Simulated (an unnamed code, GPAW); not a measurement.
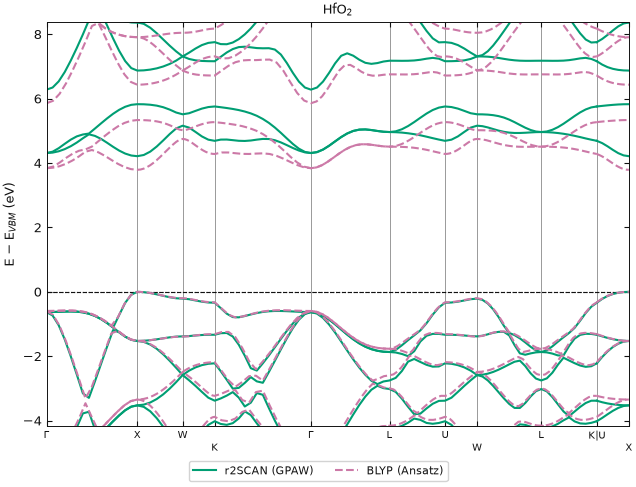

Band structures of fluorite-type HfO₂, space group Fm-3m, 3 atoms in the primitive cell (cubic a = 5.115 Å), by two methods on the same cell. Each is counted from its own valence-band top.

### What changes from one method to the other?

r2SCAN (GPAW) gives a gap of 4.21 eV along the path and BLYP (unnamed code) gives a gap of 3.79 eV along the path.

Settings. r2SCAN (GPAW): GPAW PAW data sets (gpaw-data 1.2.1), no spin polarisation, no spin-orbit coupling, 9×9×9 k mesh, 800 eV cutoff, Fermi-Dirac smearing of 0.05 eV (GPAW). BLYP (unnamed code): unnamed-code PAW, no spin polarisation, no spin-orbit coupling, 9×9×9 k mesh, 420 eV cutoff, Fermi-Dirac smearing of 0.05 eV (unnamed code).

The two runs differ in program as well. The cell is at 4 GPa in BLYP (unnamed code) and −9 GPa in r2SCAN (GPAW). Spin-orbit coupling is left out, which matters for Hf. The PAW data sets were made with another functional. LDA, GGA and most meta-GGA functionals understate gaps. The usual form of HfO2 is monoclinic (baddeleyite).

Wall-clock times with 3 atoms in the input: BLYP band structure in the unnamed code, 1.9 s on 2 threads of AMD EPYC 7B13 (Zen 3). Time covers all that its run computed. The hosts were shared, and the unnamed code was a development build.
